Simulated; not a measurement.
Here is a crystal structure:

```
Cu Te
1.0
     3.34800    0.00000    0.00000
     0.00000    3.95026    0.00000
     0.00000    0.00000    7.31507
Cu Te
2 2
Direct
  0.00000 0.50000 0.47205
  0.50000 0.00000 0.52795
  0.00000 0.00000 0.24305
  0.50000 0.50000 0.75695
```

Before looking at a picture, describe the arrangement of atoms.

Answer. Formula: CuTe. It is primitive orthorhombic, space group Pmmn (No. 59). Counting shared atoms by their share gives 2 Cu, 2 Te, or 4 atoms. Around each Te lie four Cu at 2.59 to 2.67 Å. Some metal-metal contacts may not be counted. The contacts within bonding distance build CuTe layers parallel to (001).

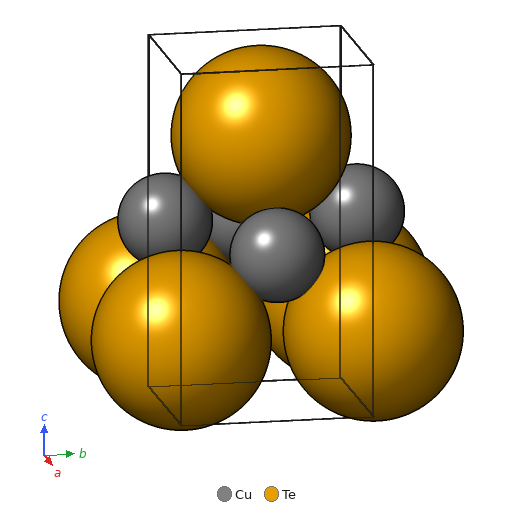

A space-filling rendering, viewed slightly off an axis. One conventional unit cell is framed, with atoms on its boundary repeated. Colours: copper grey, tellurium orange.

The starting point was a structure as deposited in the Crystallography Open Database. This is the structure after a relaxation with the program, DFT r2SCAN, scalar-relativistic, plane waves, PAW.

Time and hardware: the r2SCAN cell relaxation behind this (4 atoms in its input) needed 4.8 min on one thread of Arm Neoverse V1, with a peak memory of 1.1 GiB. The host was shared with other jobs. The program was a development build.
